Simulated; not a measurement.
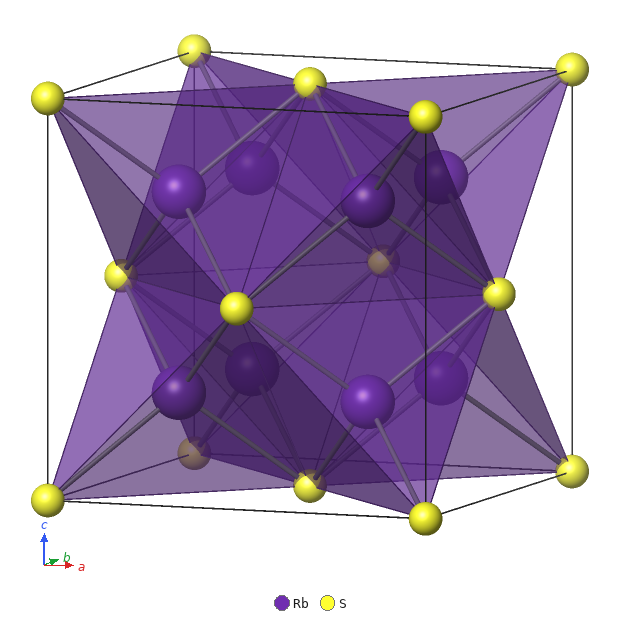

Polyhedra are drawn about Rb (bonds: Rb–S below 3.7 Å); other atoms are plain spheres.

Rb₂S (space group Fm-3m, No. 225): a calculation's input that goes back to an entry of the Crystallography Open Database (an earlier step may have relaxed or displaced it).

Sharing among the drawn polyhedra:

| site | polyhedron | corner-sharing neighbours | edge-sharing | face-sharing | bond (Å) |
| --- | --- | --- | --- | --- | --- |
| Rb | RbS4 tetrahedron | 16 | 6 | 0 | 3.31 |

They form a three-dimensional framework of corner- and edge-sharing tetrahedra.

Timing: the PBE single point behind this (3 atoms in its input) took 2.1 s of wall time on one thread (processor not recorded). The program was a development build.
